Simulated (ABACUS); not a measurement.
Electronic-structure run of Pd

- system: Pd (Fm-3m, 1 atom in the cell)
- method: Kohn-Sham DFT of a periodic cell, TASK, SG15 ONCV 1.2 PBE, no spin polarisation (ABACUS 3.10.1)

The structure derives from an entry of the Crystallography Open Database. It belongs to a series of runs on one base structure; here: bands on the converged density.

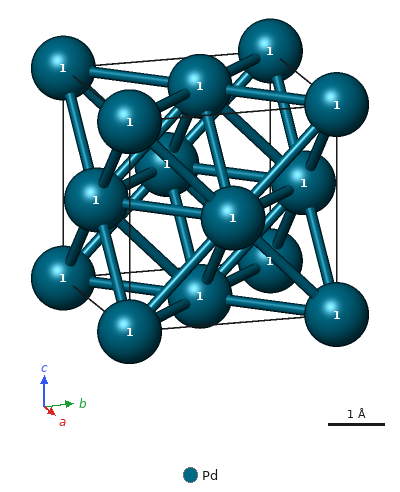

*The input geometry (ball-and-stick view of the cell 4 times as large as that of the calculation, set on its symmetry axes, seen slightly off an axis; atoms are numbered from 1 in the order of the input).*

## The input
```
INPUT_PARAMETERS
suffix              Pd
calculation         nscf
basis_type          pw
pseudo_dir          ./
symmetry            -1
dft_functional      MGGA_X_TASK+LDA_C_PW
ecutwfc             95.0
pseudo_rcut         10
nspin               1
nbands              19
ks_solver           dav
smearing_method     fd
smearing_sigma      0.00367493
scf_thr             1e-08
scf_nmax            100
mixing_type         broyden
mixing_beta         0.7
mixing_tau          1
init_chg            file
pw_diag_thr         1e-07
out_band            1
kpar                4
```

## File STRU
```
ATOMIC_SPECIES
Pd 106.4200 Pd_ONCV_PBE-1.2.upf

LATTICE_CONSTANT
1.8897261246

LATTICE_VECTORS
0.0000000000 1.9465000000 1.9465000000
1.9465000000 0.0000000000 1.9465000000
1.9465000000 1.9465000000 0.0000000000

ATOMIC_POSITIONS
Direct

Pd
0.0
1
0.0000000000 0.0000000000 0.0000000000 1 1 1
```

## File KPT
```
K_POINTS
12
Line
0.00000000 0.00000000 0.00000000 10 // G
0.50000000 0.00000000 0.50000000 10 // X
0.50000000 0.25000000 0.75000000 10 // W
0.37500000 0.37500000 0.75000000 10 // K
0.00000000 0.00000000 0.00000000 10 // G
0.50000000 0.50000000 0.50000000 10 // L
0.62500000 0.25000000 0.62500000 10 // U
0.50000000 0.25000000 0.75000000 10 // W
0.50000000 0.50000000 0.50000000 10 // L
0.37500000 0.37500000 0.75000000 1 // K
0.62500000 0.25000000 0.62500000 10 // U
0.50000000 0.00000000 0.50000000 1 // X
```

Machine: 4 threads of Intel Xeon (Sapphire Rapids), 16 GiB of memory available, shared host.

Run as:
```bash
OMP_NUM_THREADS=1 mpirun -np 4 abacus > log
```

## Output
```
ABACUS v3.10.1

               Atomic-orbital Based Ab-initio Computation at UStc

 ------------------------------------------------------------------------------------

 READING GENERAL INFORMATION
                           global_out_dir = OUT.Pd/
                           global_in_card = INPUT
                               pseudo_dir = ./
                              orbital_dir =
                                    DSIZE = 4
                                    GSIZE = 1

 READING UNITCELL INFORMATION
                                    ntype = 1
                  lattice constant (Bohr) = 1.88973
              lattice constant (Angstrom) = 1

 READING ATOM TYPE 1
                               atom label = Pd
                      L=0, number of zeta = 1
                      L=1, number of zeta = 1
                      L=2, number of zeta = 1
             number of atom for this type = 1

                        TOTAL ATOM NUMBER = 1
DIRECT COORDINATES
    atom                   x                   y                   z     mag                  vx                  vy                  vz
taud_Pd1            0.0000000000        0.0000000000        0.0000000000  0.0000        0.0000000000        0.0000000000        0.0000000000

                          Volume (Bohr^3) = 99.5382
                             Volume (A^3) = 14.75

 Lattice vectors: (Cartesian coordinate: in unit of a_0)
                   +0             +1.9465             +1.9465
              +1.9465                  +0             +1.9465
              +1.9465             +1.9465                  +0
 Reciprocal vectors: (Cartesian coordinate: in unit of 2 pi/a_0)
            -0.256871           +0.256871           +0.256871
            +0.256871           -0.256871           +0.256871
            +0.256871           +0.256871           -0.256871
 The esolver type has been set to : ksdft_pw

                PAO radial cut off (Bohr) = 10

 Read in pseudopotential file is Pd_ONCV_PBE-1.2.upf
                     pseudopotential type = NC
          exchange-correlation functional = PBE
                 nonlocal core correction = 0
                        valence electrons = 18
                                     lmax = 2
                           number of zeta = 0
                     number of projectors = 6
                           L of projector = 0
                           L of projector = 0
                           L of projector = 1
                           L of projector = 1
                           L of projector = 2
                           L of projector = 2
 XC functional updated to : MGGA_X_TASK+LDA_C_PW
          exchange-correlation functional = MGGA_X_TASK+LDA_C_PW
     initial pseudo atomic orbital number = 0

 SETUP THE ELECTRONS NUMBER
            electron number of element Pd = 18
      total electron number of element Pd = 18
            AUTOSET number of electrons:  = 18
                           occupied bands = 9
                                   NBANDS = 19
                                   NLOCAL = 9

%%%%%%%%%%%%%%%%%%%%%%%%%%%%%%%%%%%%%%%%%%%%%%%%%%%%%%%%%%%%%%%%%%%%%%%%%%%%%%%%%%%%%%%%%%%%%%%%%%%%%%%%%%
 Warning: the number of valence electrons in pseudopotential > 10 for Pd: [Kr] 4d10
 Pseudopotentials with additional electrons can yield (more) accurate outcomes, but may be less efficient.
 If you're confident that your chosen pseudopotential is appropriate, you can safely ignore this warning.
%%%%%%%%%%%%%%%%%%%%%%%%%%%%%%%%%%%%%%%%%%%%%%%%%%%%%%%%%%%%%%%%%%%%%%%%%%%%%%%%%%%%%%%%%%%%%%%%%%%%%%%%%%

 SETUP THE PLANE WAVE BASIS
 energy cutoff for charge/potential (unit:Ry) = 380
            fft grid for charge/potential = [ 36, 36, 36 ]
                        fft grid division = [ 1, 1, 1 ]
        big fft grid for charge/potential = [ 36, 36, 36 ]
                                     nbxx = 46656
                                     nrxx = 46656

 SETUP PLANE WAVES FOR CHARGE/POTENTIAL
                    number of plane waves = 12387
                         number of sticks = 703

 PARALLEL PW FOR CHARGE/POTENTIAL
     PROC   COLUMNS(POT)             PW
        1            703          12387
 --------------- sum -------------------
        1            703          12387
                            number of |g| = 175
                                  max |g| = 34.3111
                                  min |g| = 0

----------- Double Check Mixing Parameters Begin ------------
mixing_type: broyden
mixing_beta: 0.7
mixing_gg0: 1
mixing_gg0_min: 0.1
mixing_ndim: 8
----------- Double Check Mixing Parameters End ------------

 SETUP K-POINTS
                                    nspin = 1
                                   nkstot = 102
K-POINTS DIRECT COORDINATES
 KPOINTS    DIRECT_X    DIRECT_Y    DIRECT_Z  WEIGHT
       1  0.00000000  0.00000000  0.00000000  1.0000
       2  0.05000000  0.00000000  0.05000000  1.0000
       3  0.10000000  0.00000000  0.10000000  1.0000
       4  0.15000000  0.00000000  0.15000000  1.0000
       5  0.20000000  0.00000000  0.20000000  1.0000
       6  0.25000000  0.00000000  0.25000000  1.0000
       7  0.30000000  0.00000000  0.30000000  1.0000
       8  0.35000000  0.00000000  0.35000000  1.0000
       9  0.40000000  0.00000000  0.40000000  1.0000
      10  0.45000000  0.00000000  0.45000000  1.0000
      11  0.50000000  0.00000000  0.50000000  1.0000
      12  0.50000000  0.02500000  0.52500000  1.0000
      13  0.50000000  0.05000000  0.55000000  1.0000
      14  0.50000000  0.07500000  0.57500000  1.0000
      15  0.50000000  0.10000000  0.60000000  1.0000
      16  0.50000000  0.12500000  0.62500000  1.0000
      17  0.50000000  0.15000000  0.65000000  1.0000
      18  0.50000000  0.17500000  0.67500000  1.0000
      19  0.50000000  0.20000000  0.70000000  1.0000
      20  0.50000000  0.22500000  0.72500000  1.0000
      21  0.50000000  0.25000000  0.75000000  1.0000
      22  0.48750000  0.26250000  0.75000000  1.0000
      23  0.47500000  0.27500000  0.75000000  1.0000
      24  0.46250000  0.28750000  0.75000000  1.0000
      25  0.45000000  0.30000000  0.75000000  1.0000
      26  0.43750000  0.31250000  0.75000000  1.0000
      27  0.42500000  0.32500000  0.75000000  1.0000
      28  0.41250000  0.33750000  0.75000000  1.0000
      29  0.40000000  0.35000000  0.75000000  1.0000
      30  0.38750000  0.36250000  0.75000000  1.0000
[... 72 further k points ...]

           k-point number in this process = 26
       minimum distributed K point number = 25

[... K-POINTS CARTESIAN COORDINATES: 26 rows ...]

[... K-POINTS DIRECT COORDINATES: 26 rows ...]

 SETUP PLANE WAVES FOR WAVE FUNCTIONS
     energy cutoff for wavefunc (unit:Ry) = 95
              fft grid for wave functions = [ 36, 36, 36 ]
                    number of plane waves = 2085
                         number of sticks = 211

 PARALLEL PW FOR WAVE FUNCTIONS
     PROC   COLUMNS(POT)             PW
        1            211           2085
 --------------- sum -------------------
        1            211           2085

 SETUP NONLOCAL PSEUDOPOTENTIALS IN PLANE WAVE BASIS
 Pd non-local projectors:
 projector 1 L=0
 projector 2 L=0
 projector 3 L=1
 projector 4 L=1
 projector 5 L=2
 projector 6 L=2
      TOTAL NUMBER OF NONLOCAL PROJECTORS = 18

 Init Non-Local PseudoPotential table :
 Init Non-Local-Pseudopotential done.

                                     npwx = 1588

 -------------------------------------------
 NONSELF-CONSISTENT
 -------------------------------------------
                                 init_chg = file
 try to read charge from file
 Read in the charge density: OUT.Pd//Pd-CHARGE-DENSITY.restart
 try to read kinetic energy density from file
 Read in the kinetic energy density: OUT.Pd//Pd-TAU-DENSITY.restart

 PW ALGORITHM --------------- ION=   1  ELEC=   1--------------------------------
 k(1/102) Iter steps (avg)=13 threshold=1e-07
 k(2/102) Iter steps (avg)=15 threshold=1e-07
 k(3/102) Iter steps (avg)=13 threshold=1e-07
 k(4/102) Iter steps (avg)=15 threshold=1e-07
 k(5/102) Iter steps (avg)=18 threshold=1e-07
 k(6/102) Iter steps (avg)=17 threshold=1e-07
 k(7/102) Iter steps (avg)=14 threshold=1e-07
 k(8/102) Iter steps (avg)=19 threshold=1e-07
 k(9/102) Iter steps (avg)=21 threshold=1e-07
 k(10/102) Iter steps (avg)=20 threshold=1e-07
 k(11/102) Iter steps (avg)=20 threshold=1e-07
 k(12/102) Iter steps (avg)=19 threshold=1e-07
 k(13/102) Iter steps (avg)=22 threshold=1e-07
 k(14/102) Iter steps (avg)=23 threshold=1e-07
 k(15/102) Iter steps (avg)=23 threshold=1e-07
 k(16/102) Iter steps (avg)=22 threshold=1e-07
 k(17/102) Iter steps (avg)=22 threshold=1e-07
 k(18/102) Iter steps (avg)=21 threshold=1e-07
 k(19/102) Iter steps (avg)=23 threshold=1e-07
 k(20/102) Iter steps (avg)=22 threshold=1e-07
 k(21/102) Iter steps (avg)=21 threshold=1e-07
 k(22/102) Iter steps (avg)=20 threshold=1e-07
 k(23/102) Iter steps (avg)=19 threshold=1e-07
 k(24/102) Iter steps (avg)=19 threshold=1e-07
 k(25/102) Iter steps (avg)=22 threshold=1e-07
 k(26/102) Iter steps (avg)=21 threshold=1e-07
[... levels at 26 k points of this process ...]

 Density error is 0.00000000000
                          Error Threshold = 1.00000000000e-07
----------------------------------------------------------
     Energy           Rydberg                 eV
----------------------------------------------------------
 E_KohnSham     -251.1343712952      -3416.8584132620
 E_KS(sigma->0) -251.1336662981      -3416.8488212850
 E_Harris       -251.1343712952      -3416.8584132620
 E_band         -8.7540698871        -119.1052311552
 E_one_elec     -74.6990121263       -1016.3321998884
 E_Hartree      48.0156643658        653.2866286304
 E_xc           -22.5255791118       -306.4762266705
 E_Ewald        -201.9240344288      -2747.3174313795
 E_entropy(-TS) -0.0014099941        -0.0191839540
 E_descf        0.0000000000         0.0000000000
 E_exx          0.0000000000         0.0000000000
 E_Fermi        1.7654759766         24.0205329637
----------------------------------------------------------

 charge density convergence is achieved
 final etot is -3416.8584133 eV
 EFERMI = 24.020532964 eV

 STATE ENERGY(eV) AND OCCUPATIONS    NSPIN == 1
 1/26 kpoint (Cartesian) = 0.0000 0.0000 0.0000 (1471 pws)
       1       -68.7801      0.0196078
       2       -31.0073      0.0196078
       3       -31.0073      0.0196078
       4       -31.0073      0.0196078
       5        14.6961      0.0196078
       6        20.3162      0.0196078
       7        20.3162      0.0196078
       8        20.3162      0.0196078
       9        22.1812      0.0196078
      10        22.1812      0.0196078
      11        44.3044        0.00000
      12        49.9258        0.00000
      13        49.9258        0.00000
      14        49.9258        0.00000
      15        56.0990        0.00000
      16        60.4616        0.00000
      17        60.4616        0.00000
      18        60.4616        0.00000
      19        65.7575        0.00000

 2/26 kpoint (Cartesian) = 0.0000 0.025687 0.0000 (1511 pws)
       1       -68.7773      0.0196078
       2       -31.0224      0.0196078
       3       -31.0129      0.0196078
       4       -31.0129      0.0196078
       5        14.8480      0.0196078
       6        20.2337      0.0196078
       7        20.3830      0.0196078
       8        20.3830      0.0196078
       9        22.0952      0.0196078
      10        22.2131      0.0196078
      11        44.4688        0.00000
      12        49.3357        0.00000
      13        49.8447        0.00000
      14        49.8447        0.00000
      15        57.1207        0.00000
      16        59.6820        0.00000
      17        59.6820        0.00000
      18        60.5978        0.00000
      19        64.1916        0.00000

 3/26 kpoint (Cartesian) = 0.0000 0.051374 0.0000 (1523 pws)
       1       -68.7691      0.0196078
       2       -31.0661      0.0196078
       3       -31.0292      0.0196078
       4       -31.0292      0.0196078
       5        15.2911      0.0196078
       6        19.9998      0.0196078
       7        20.5814      0.0196078
       8        20.5814      0.0196078
       9        21.8572      0.0196078
      10        22.3065      0.0196078
      11        44.9370        0.00000
      12        48.2339        0.00000
      13        49.4864        0.00000
      14        49.4864        0.00000
      15        58.4556        0.00000
      16        58.4556        0.00000
      17        59.3457        0.00000
      18        61.0136        0.00000
      19        61.2241        0.00000

 4/26 kpoint (Cartesian) = 0.0000 0.077061 0.0000 (1535 pws)
       1       -68.7564      0.0196078
       2       -31.1333      0.0196078
       3       -31.0546      0.0196078
       4       -31.0546      0.0196078
       5        15.9796      0.0196078
       6        19.6507      0.0196078
       7        20.9050      0.0196078
       8        20.9050      0.0196078
       9        21.5352      0.0196078
      10        22.4541      0.0196078
      11        45.6406        0.00000
      12        47.2334        0.00000
      13        48.6106        0.00000
      14        48.6106        0.00000
      15        57.4239        0.00000
      16        57.8587        0.00000
      17        57.8587        0.00000
      18        61.7301        0.00000
      19        62.6995        0.00000

 5/26 kpoint (Cartesian) = 0.0000 0.10275 0.0000 (1535 pws)
       1       -68.7403      0.0196078
       2       -31.2168      0.0196078
       3       -31.0865      0.0196078
       4       -31.0865      0.0196078
       5        16.7967      0.0196078
       6        19.2342      0.0196078
       7        21.2793      0.0196078
       8        21.3415      0.0196078
       9        21.3415      0.0196078
      10        22.6438      0.0196078
      11        46.4377        0.00000
      12        46.4825        0.00000
      13        47.1791        0.00000
      14        47.1791        0.00000
      15        54.0395        0.00000
      16        58.1915        0.00000
      17        58.1915        0.00000
      18        62.7768        0.00000
      19        65.9442        0.00000

 6/26 kpoint (Cartesian) = 0.0000 0.12844 0.0000 (1523 pws)
       1       -68.7225      0.0196078
       2       -31.3077      0.0196078
       3       -31.1217      0.0196078
       4       -31.1217      0.0196078
       5        17.4726      0.0196078
       6        18.7991      0.0196078
       7        21.3967      0.0196078
       8        21.8701      0.0196078
       9        21.8701      0.0196078
      10        22.8592      0.0196078
      11        45.4430        0.00000
      12        45.4430        0.00000
      13        45.6249        0.00000
      14        47.3570        0.00000
      15        51.0429        0.00000
      16        59.3135        0.00000
      17        59.3135        0.00000
      18        64.1799        0.00000
      19        66.0499        0.00000

[... levels at 20 further k points ...]

 --------------------------------------------
 !FINAL_ETOT_IS -3416.858413261996 eV
 --------------------------------------------

 Output bands in file: OUT.Pd/BANDS_1.dat
```

## Standard output
```
ABACUS v3.10.1

               Atomic-orbital Based Ab-initio Computation at UStc

 dft_functional readin is: MGGA_X_TASK+LDA_C_PW
 dft_functional in pseudopot file is: PBE
 Please make sure this is what you need

%%%%%%%%%%%%%%%%%%%%%%%%%%%%%%%%%%%%%%%%%%%%%%%%%%%%%%%%%%%%%%%%%%%%%%%%%%%%%%%%%%%%%%%%%%%%%%%%%%%%%%%%%
 Warning: the number of valence electrons in pseudopotential > 10 for Pd: [Kr] 4d10
 Pseudopotentials with additional electrons can yield (more) accurate outcomes, but may be less efficient.
 If you're confident that your chosen pseudopotential is appropriate, you can safely ignore this warning.
%%%%%%%%%%%%%%%%%%%%%%%%%%%%%%%%%%%%%%%%%%%%%%%%%%%%%%%%%%%%%%%%%%%%%%%%%%%%%%%%%%%%%%%%%%%%%%%%%%%%%%%%%

 UNIFORM GRID DIM        : 36 * 36 * 36
 UNIFORM GRID DIM(BIG)   : 36 * 36 * 36
func,idMGGA_X_TASK 707
func,idLDA_C_PW 12
 ---------------------------------------------------------
 ---------------------------------------------------------
 SPIN    KPOINTS         PROCESSORS  THREADS
 1       102             4           4
 ---------------------------------------------------------
 Use plane wave basis
 ---------------------------------------------------------
 ELEMENT NATOM       XC
 Pd      1
 ---------------------------------------------------------
 Initial plane wave basis and FFT box
 ---------------------------------------------------------
 -------------------------------------------
 NONSELF-CONSISTENT :
 -------------------------------------------
 START CHARGE      : file
 ITER       ETOT/eV          EDIFF/eV         DRHO         DKIN     TIME/s
 DA1     -3.41685841e+03   0.00000000e+00   0.0000e+00   0.0000e+00  23.55
```

## Key numbers

```csv
quantity,value
outcome,converged
space group (tolerance 0.01 Å),Fm-3m (225)
electrons treated,18
Fermi energy of the self-consistent step,23.796 eV
wall time,24 s (CPU time 95 s)
peak memory,0.36 GiB
```
